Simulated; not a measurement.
# Calculations on ScBO₃

Part 1: Relaxation

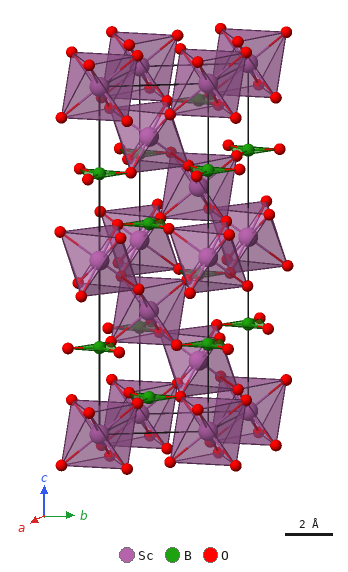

A crystal of ScBO3 (set up in R-3c), before the relaxation. Style: polyhedral. Shown: the conventional cell (3 times the calculation's cell), slightly off an axis. Lengths and directions refer to the drawn axes.

Case: volume × 0.97, shape and atoms relaxed.

Level of theory: DFT PBE, scalar-relativistic, plane waves, PAW.

The input:
```yaml
crystal:
  lattice:
    - [2.3720449544, 1.369500793, 5.10231918]
    - [-2.3720449544, 1.369500793, 5.10231918]
    - [0.0, -2.7390015859, 5.1023191801]
  atoms:
    - { symbol: Sc, position: [0.0, 0.0, 0.0] }
    - { symbol: Sc, position: [0.5, 0.5, 0.5] }
    - { symbol: B, position: [0.25, 0.25, 0.25] }
    - { symbol: B, position: [0.75, 0.75, 0.75] }
    - { symbol: O, position: [0.960662461, 0.539337539, 0.25] }
    - { symbol: O, position: [0.25, 0.960662461, 0.539337539] }
    - { symbol: O, position: [0.539337539, 0.25, 0.960662461] }
    - { symbol: O, position: [0.039337539, 0.460662461, 0.75] }
    - { symbol: O, position: [0.75, 0.039337539, 0.460662461] }
    - { symbol: O, position: [0.460662461, 0.75, 0.039337539] }
basis:
  ecutwfc: 420
kpoints:
  mp_grid: { grid: [6, 6, 6] }
hamiltonian:
  xc: pbe
scf:
  occupations: { method: gaussian, width: 0.02 }
output:
  forces: true
  stress: true
  eigenvalues: true
relax:
  adjacent_minimum: "off"
  f_tol: 0.01
  max_steps: 30
  cell: { stress_tol: 0.1, fix: [volume] }
```

Launched with:
```bash
dft run input.yaml --threads 2 --pin off --max-ram 5120MiB --backend cpu --events-out ev --progress --plain --runs-dir out
```

Q: What does the optimiser find from here?

A: The atoms keep their places relative to the cell (all moves are under 0.005 Å). The drawn cell changes at constant volume: a = b 4.744 → 4.761 Å (+0.3 %), c 15.307 → 15.201 Å (−0.7 %). Near-neighbour distances that change, for instance: B3–O5 1.373 → 1.381 Å. The space group stays R-3c (No. 167). The energy falls by 1.2 meV per atom in 3 accepted moves (4 points after the start). Largest force component: 0.4 eV/Å at the start, 0.00043 eV/Å at the end. The pressure goes from 6.38 to 5.05 GPa. At 1 point the geometry stayed and the basis and grid were re-selected for the new cell (energy shift of less than 0.05 meV per atom at most each time). The run took 20 s on 2 threads of Arm Neoverse V2, on a shared host, peak memory 0.46 GiB.

Part 2: Relaxation

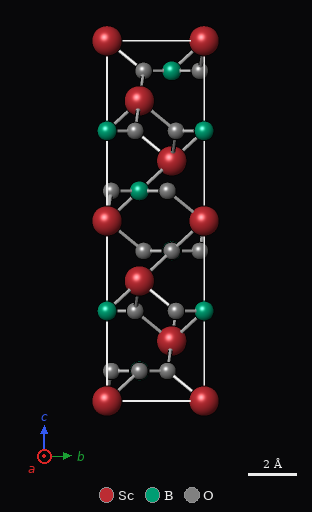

Starting structure of crystalline ScBO$_{3}$ (set up in R-3c). Style: ball-and-stick. Shown: the conventional cell (3 times the calculation's cell), along the a axis. Lengths and directions refer to the drawn axes.

Level of theory: DFT PBE, scalar-relativistic, plane waves, PAW.

The input:
```yaml
crystal:
  lattice:
    - [2.374, 1.3706295391, 5.0873333333]
    - [-2.374, 1.3706295391, 5.0873333333]
    - [0.0, -2.7412590781, 5.0873333333]
  atoms:
    - { symbol: Sc, position: [0.0, 0.0, 0.0] }
    - { symbol: Sc, position: [0.5, 0.5, 0.5] }
    - { symbol: B, position: [0.25, 0.25, 0.25] }
    - { symbol: B, position: [0.75, 0.75, 0.75] }
    - { symbol: O, position: [0.96038, 0.53962, 0.25] }
    - { symbol: O, position: [0.25, 0.96038, 0.53962] }
    - { symbol: O, position: [0.53962, 0.25, 0.96038] }
    - { symbol: O, position: [0.03962, 0.46038, 0.75] }
    - { symbol: O, position: [0.75, 0.03962, 0.46038] }
    - { symbol: O, position: [0.46038, 0.75, 0.03962] }
basis:
  ecutwfc: 420
kpoints:
  mp_grid: { grid: [6, 6, 6] }
hamiltonian:
  xc: pbe
scf:
  occupations: { method: gaussian, width: 0.02 }
output:
  forces: true
  stress: true
  eigenvalues: true
  write_density: true
  write_potential: true
  elf: true
  volumetric_format: npy
relax:
  adjacent_minimum: "off"
  f_tol: 0.005
  max_steps: 80
  cell: { stress_tol: 0.05 }
```

Run as
```bash
dft run input.yaml --threads 2 --pin off --max-ram 5120MiB --backend cpu --events-out ev --progress --plain --runs-dir out
```

Predict the outcome.

Over 4 accepted moves (6 points after the start) the energy falls by 5.8 meV per atom. Largest force component: 0.27 eV/Å at the start, 0.0018 eV/Å at the end. Pressure: 6.18 GPa at the start and 0.02 GPa at the end. The SCF was repeated twice at an unchanged geometry on a basis and grid sized afresh for the cell, which shifted the energy by 1.7 meV per atom at most. The atoms keep their places relative to the cell (all moves are under 0.005 Å). The volume changes by +3.2 %, with a = b 4.748 → 4.793 Å (+0.9 %), c 15.262 → 15.463 Å (+1.3 %). Some distances before and after: Sc1–O10 2.120 → 2.143 Å, B3–O5 1.375 → 1.387 Å. The space group stays R-3c (No. 167).

History of the run:

| step | E − E(0), meV/atom | largest force component, eV/Å | pressure, GPa | volume, Å³/atom | note |
| --- | --- | --- | --- | --- | --- |
| 0 | 0.00 | 0.2708 | 6.18 | 9.932 |  |
| 1 | -4.00 | 0.1511 | 1.09 | 10.199 |  |
| 2 | -4.09 | 0.0224 | 0.03 | 10.233 |  |
| 3 | -4.09 | 0.0019 | -0.03 | 10.236 |  |
| 4 | -5.76 | 0.0012 | 0.25 | 10.236 | same geometry, new basis |
| 5 | -5.70 | 0.0018 | 0.02 | 10.253 |  |
| 6 | -5.75 | 0.0018 | 0.02 | 10.253 | same geometry, new basis |

After the run, drawn alike:

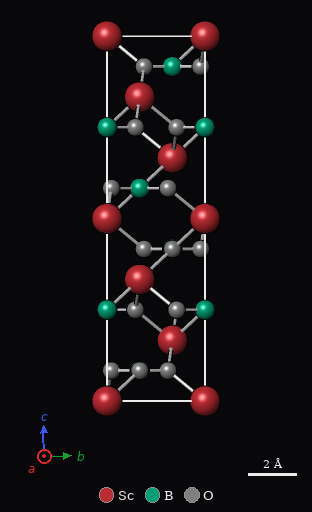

Part 3: A change

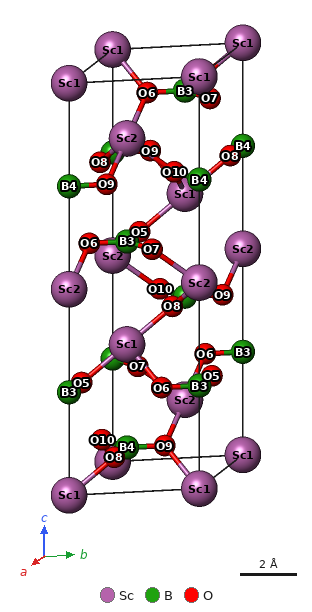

Reference structure: solid ScBO3 (set up in R-3c). The picture is a ball-and-stick view of the conventional cell (3 times the calculation's cell), seen slightly off an axis. Lengths and directions refer to the drawn axes.

Computed with an electronic-structure code, DFT PBE, scalar-relativistic, plane waves, PAW. Settings: plane-wave cutoff 420 eV; k-point mesh 6 × 6 × 6; occupations gaussian; smearing width 0.02 eV; no spin polarisation.

The variant: The volume is changed by −3.0 %. The cell's shape and the atoms are relaxed at that volume.

Q: What does the calculation give for the changed structure?

A: It costs 4.7 meV per atom. The pressure goes from 0.0 to 5.0 GPa. The volume changes by −3.0 %, with a = b 4.793 → 4.761 Å (−0.7 %), c 15.463 → 15.201 Å (−1.7 %). No atom moves by more than 0.005 Å relative to the cell. Near-neighbour distances before and after: O–Sc 2.143 → 2.119 Å, B–O 1.387 → 1.381 Å. The space group stays R-3c (No. 167).

Drawn alike, the variant:

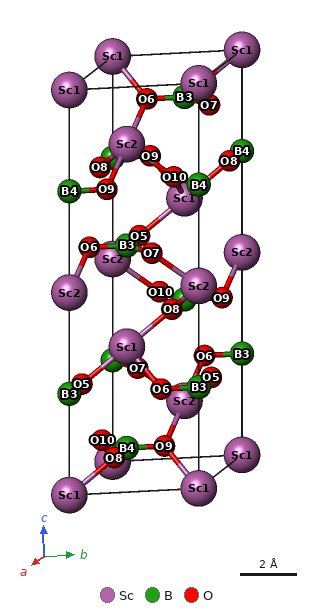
